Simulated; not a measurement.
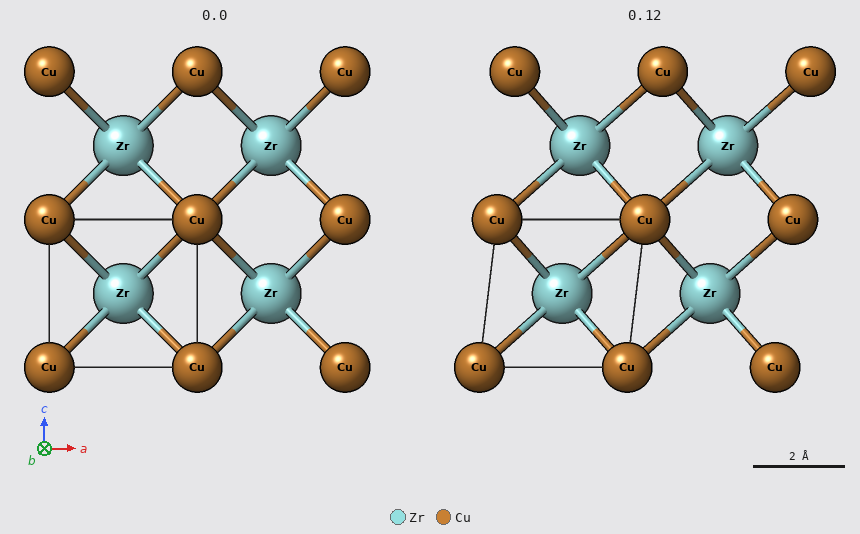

Crystalline ZrCu (set up in Pm-3m), under shear of c along a (cell held, atoms fixed by symmetry), with energies (extrapolated to zero smearing) counted from the relaxed crystal, which is the row at zero. The picture shows the first and the last member. A ball-and-stick model of the cell of the calculation, repeated 2 × 1 × 2 with one cell outlined, seen along the b axis.

Computed with an electronic-structure code: DFT PBE, scalar-relativistic, plane waves, PAW. Settings: plane-wave cutoff 420 eV; k-point mesh 14 × 14 × 14; occupations gaussian; smearing width 0.1 eV; no spin polarisation.

```
strain  energy (meV/atom)  a (Å)  c (Å)
   0.0               0.00  3.271  3.271
  0.02               1.06  3.271  3.272
  0.04                  ?      ?      ?
  0.06               9.03  3.271  3.277
  0.08              15.37  3.271  3.281
  0.12              32.86  3.271  3.294
```

Question: One row is withheld. What does the calculation give there?

Answer: A parabola through three neighbouring rows (0.0, 0.02, 0.06) gives, with Lagrange weights, (−0.3333)(0.00) + (1.0000)(1.06) + (0.3333)(9.03) = 4.07 meV/atom. The calculation gives 4.16 meV/atom (a = 3.271 Å, c = 3.274 Å). The estimate is 0.09 meV/atom too low. From the first member to the last: Cu–Zr 2.833 → 2.950 Å, Cu–Zr 2.833 → 2.724 Å, Zr–Zr 3.271 → 3.294 Å.

The whole series:

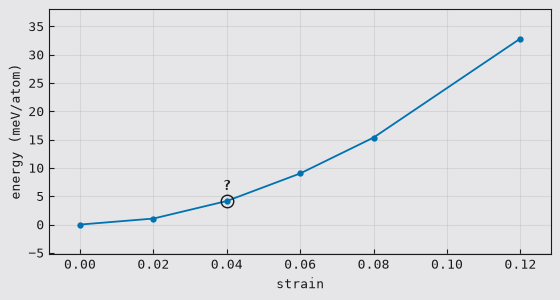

Run times: 6 of the runs behind this (PBE single point; inputs of 2 atoms) took 5.2 to 29 s of wall time each (median 29 s), on one thread (processor not recorded). The program was a development build.
